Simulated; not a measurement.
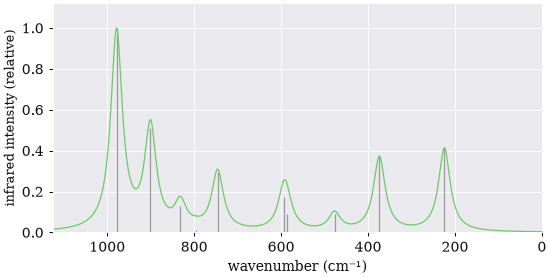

The picture above shows the infrared spectrum of the zone-centre phonons for B₆As, space group R-3m (No. 166). Lines are broadened by Lorentzians of 32 cm⁻¹ full width; the spectrum is scaled to its strongest line. These are zero-field (TO) frequencies; inactive modes don't show.

Structure:
```xyz
14
Lattice="3.0614 1.7675 3.9479 -3.0614 1.7675 3.9479 0.0000 -3.5350 3.9479" Properties=species:S:1:pos:R:3 pbc="T T T"
B     0.0000   -1.0923    1.4055
B    -0.9459    0.5461    1.4055
B     1.6813   -0.9707    7.5648
B     0.0000    1.9414    7.5648
B    -1.6813   -0.9707    7.5648
B     1.6813    0.9707    4.2788
B    -1.6813    0.9707    4.2788
B     0.0000   -1.9414    4.2788
B     0.9459   -0.5461   10.4381
B     0.0000    1.0923   10.4381
B    -0.9459   -0.5461   10.4381
B     0.9459    0.5461    1.4055
As    0.0000    0.0000    7.1156
As    0.0000    0.0000    4.7280
```

Calculation: infrared-active and silent optical phonons at the zone centre of an insulator with atoms at rest in the given cell, intensity summed over the level, zero macroscopic field, imaginary frequencies are negative; PAW. Level: PBEsol, no spin polarisation.

- wave cutoff: 420 eV
- k mesh: 6×6×6
- occupations: fixed
- pressure: 0 GPa

> Which are the strongest infrared lines?

The strongest infrared line is at 978.6 cm⁻¹, followed by 900.7 (51 % of it), 224.3 (42 % of it) and 374.0 (37 % of it).

Time and hardware: the PBEsol phonon run behind this took 4.2 min of wall time on 4 threads of Arm Neoverse V2, with a peak memory of 2.8 GiB. Command: `dft run input.yaml --threads 4 --pin off --max-ram 12288MiB --backend cpu --events-out ev --progress --plain --runs-dir out`. The host was shared with other jobs. The program was a development build.
